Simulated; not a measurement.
# Calculations on EuZn2Sb2

**1. Relaxation**

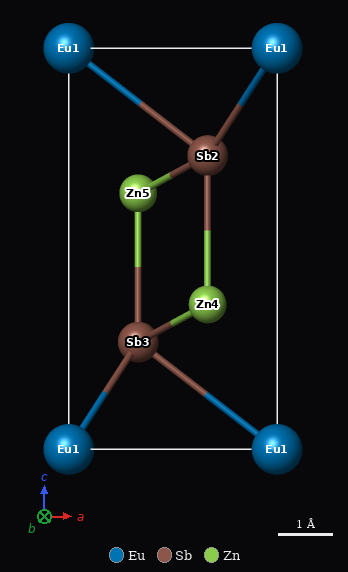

Solid EuZn₂Sb₂ (built on the EuZn2Sb2-type type), before the relaxation. Style: ball-and-stick. Shown: the cell of the calculation, along the b axis.

Theory: DFT PBE, scalar-relativistic, plane waves, PAW.

Input
```yaml
crystal:
  lattice:
    - [4.5108652591, 0.0, 0.0]
    - [-2.2554326296, 3.9065239075, 0.0]
    - [0.0, 0.0, 7.52254615]
  atoms:
    - { symbol: Eu, position: [0.0, 0.0, 0.0], spin: 7.0 }
    - { symbol: Sb, position: [0.6666666667, 0.3333333333, 0.73257433] }
    - { symbol: Sb, position: [0.3333333333, 0.6666666667, 0.26742567] }
    - { symbol: Zn, position: [0.6666666667, 0.3333333333, 0.36150299] }
    - { symbol: Zn, position: [0.3333333333, 0.6666666667, 0.63849701] }
basis:
  ecutwfc: 420
  ecutrho_ratio: 4
kpoints:
  mp_grid: { grid: [8, 8, 4] }
hamiltonian:
  xc: pbe
scf:
  occupations: { method: gaussian, width: 0.05 }
output:
  forces: true
  stress: true
  eigenvalues: true
  populations: true
magnetization:
  spin_polarized: true
relax:
  f_tol: 0.01
  max_steps: 60
  cell: { stress_tol: 0.04 }
```

Launched with:
```bash
dft run input.yaml --threads 4 --pin off --max-ram 7168MiB --backend cpu --events-out ev --progress --plain --runs-dir out
```

Predict the outcome.

Answer. Over 4 accepted moves (5 points after the start) the energy falls by 13.1 meV per cell of the calculation. The largest force component goes from 0.18 to 0.0044 eV/Å. The pressure goes from 0.77 to 0.01 GPa. The SCF was repeated once at an unchanged geometry on a basis and grid sized afresh for the cell, which shifted the energy by 0.5 meV per cell of the calculation at most. The largest moves relative to the cell, 0.029 Å, are those of Sb2 and Sb3. Sb2 goes along +c. Largest moves by element: Sb 0.029 Å, Zn 0.013 Å. Eu stays in place. The volume changes by +1.1 %, with a = b 4.511 → 4.557 Å (+1.0 %), c 7.523 → 7.448 Å (−1.0 %). Some distances before and after: Sb2–Zn5 2.699 → 2.727 Å, Sb2–Zn4 2.791 → 2.805 Å, Eu1–Sb2 3.291 → 3.283 Å. The space group stays P-3m1 (No. 164). The run took 66 s on 4 threads of Arm Neoverse V2, with other jobs on the host, peak memory 0.75 GiB.

Step by step:

| step | E − E(0), meV/atom | largest force component, eV/Å | pressure, GPa | volume, Å³/atom | note |
| --- | --- | --- | --- | --- | --- |
| 0 | 0.00 | 0.1787 | 0.77 | 26.512 |  |
| 1 | -1.37 | 0.1606 | -0.40 | 26.991 |  |
| 2 | -2.45 | 0.0184 | -0.07 | 26.850 |  |
| 3 | -2.51 | 0.0060 | 0.00 | 26.808 |  |
| 4 | -2.52 | 0.0043 | 0.01 | 26.793 |  |
| 5 | -2.63 | 0.0044 | 0.01 | 26.793 | same geometry, new basis |

After the run, drawn alike:

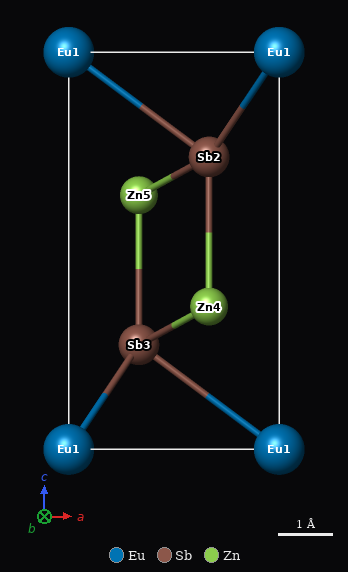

Limits of the set-up: 4f states are treated without a Hubbard U.

**2. A change**

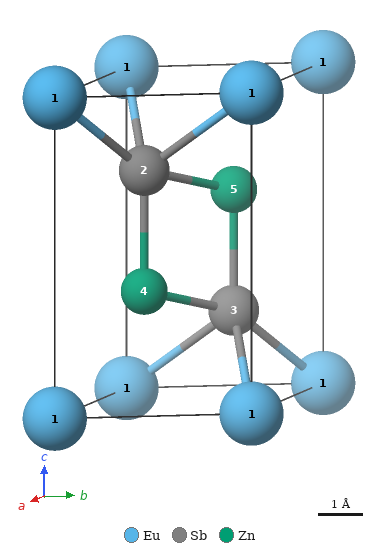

This is solid EuZn2Sb2 (built on the EuZn2Sb2-type type). The picture is a ball-and-stick view of the cell of the calculation, seen slightly off an axis.

These are results of an electronic-structure code, DFT PBE, scalar-relativistic, plane waves, PAW, not measurements. Settings: plane-wave cutoff 420 eV; k-point mesh 8 × 8 × 4; occupations gaussian; smearing width 0.05 eV; collinear spin.

Now this is done to it. The cell is strained by +1.0 % along c and none across it (volume +1.0 %), the atoms keeping their fractional coordinates. No relaxation follows.

What is the effect?

Answer. The energy changes by less than 1 meV per atom. Pressure: 0.0 GPa before, −0.4 GPa after. The principal stresses (compression positive) are −0.7 GPa along c and −0.2 GPa across it. The largest forces, 0.051 eV/Å, act on Sb2 and Sb3; on Sb2 it points along −c. The absolute magnetisation stays at 7.14 μB per cell. Some distances before and after: Sb–Zn 2.805 → 2.833 Å, Eu–Sb 3.283 → 3.294 Å. The space group stays P-3m1 (No. 164).

Limits of the set-up: 4f states are treated without a Hubbard U.

**3. Distortion**

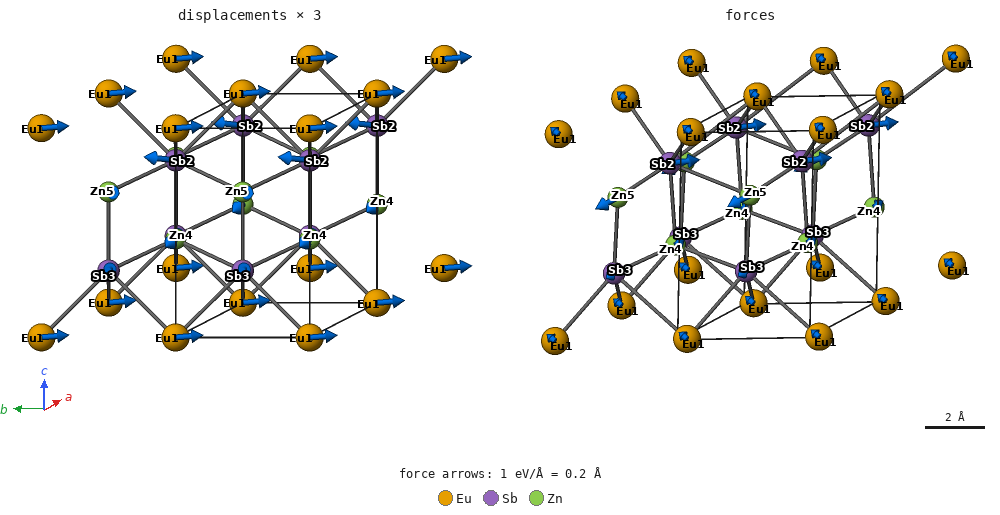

Left: solid EuZn2Sb2 (built on the EuZn2Sb2-type type), with blue arrows for the displacements applied to it (without the part that the change of the cell carries along). Right: the displaced structure with the computed forces. Besides, the cell is strained by +0.7 % roughly along [3 2 −1], +0.3 % along [3 −2 2], −3.0 % roughly along [0 2 1] (volume −2.0 %). Style: ball-and-stick. Shown: the cell of the calculation, repeated 2 × 2 × 1 with one cell outlined, from a free direction.

These are results of DFT PBE, scalar-relativistic, plane waves, PAW, not measurements. Settings: plane-wave cutoff 420 eV; k-point mesh 8 × 8 × 4; occupations gaussian; smearing width 0.05 eV; collinear spin.

Question: Where do the forces point?

Answer: Atoms are displaced by up to 0.41 Å (root mean square over those that move 0.29 Å) relative to the cell: Eu1 0.32 Å along −b, Sb2 0.41 Å roughly along [−2 3 1], Zn4 0.25 Å roughly along −a. No relaxation follows. Near-neighbour distances before and after: Eu–Sb 3.283 → 2.799 to 3.825 Å, Sb–Zn 2.727 → 2.224 to 3.145 Å, Sb–Zn 2.805 → 2.718 to 2.902 Å. The space group (tolerance 0.01 Å) goes from P-3m1 (No. 164) to P1 (No. 1). It costs 382 meV per atom. The pressure goes from 0.0 to 8.0 GPa. The principal stresses (compression positive) are 16.4 GPa along [2 −2 1], 7.0 GPa along [1 2 1], 0.6 GPa roughly along [3 2 −1]. The largest force is 5.4 eV/Å, on Sb2, along [1 −3 0]. The forces mostly point back along the displacements (cosine −0.80). The absolute magnetisation per cell goes from 7.14 to 7.12 μB (net moment 6.96 and 6.95 μB).

Limits of the set-up: 4f states are treated without a Hubbard U.
